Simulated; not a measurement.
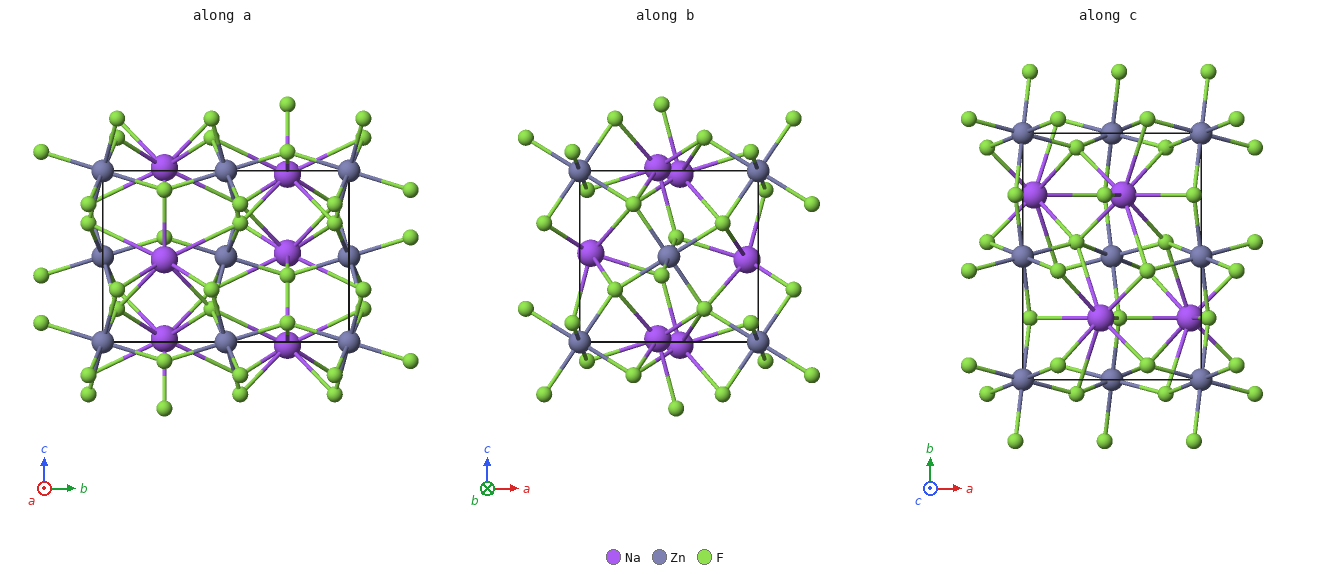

Ball-and-stick drawing of the structure, looking along the a axis, along the b axis and along the c axis. The lines enclose the conventional unit cell; boundary atoms appear with their images. A few atoms beyond the faces are included.

The box has a = 5.583 Å, b = 7.702 Å, c = 5.351 Å, α = 90.00°, β = 90.00°, γ = 90.00°.

Pairs joined by sticks: F–Na up to 2.87 Å, F–Zn up to 2.33 Å (cut-off distances).

The composition is NaZnF$_{3}$.

> What space-group symmetry does the structure have?

Pnma (No. 62), with Na on 4c, Zn on 4a, F on 8d and F on 4c.

> Describe the coordination of Zn.

Each Zn has six F in an octahedral arrangement at about 2.0 Å.

> Describe the environment of the Na atoms.

Each Na has eight F at about 2.3 to 2.7 Å.

> Is the bonded network molecular, chain-like, layered or three-dimensional?

The bonds build a three-dimensional framework.

Provenance: a structure listed in the Materials Project. Earlier steps of the study may have refined or changed the cell and positions. It was run through an electronic-structure code as a DFT input.

At this level of theory the cell isn't at rest (compressed, at 6 GPa), so its distances can differ from those at equilibrium, the more so the softer the solid.

The run behind this (20 atoms in its input) needed 43 s (wall time) on one thread of Arm Neoverse V1. Launch command: `dft run input.yaml --threads 1 --pin off --max-ram 2560MiB --backend cpu --events-out ev --progress --plain --runs-dir out`. The host was shared, so the time is rough. The program was a development build.
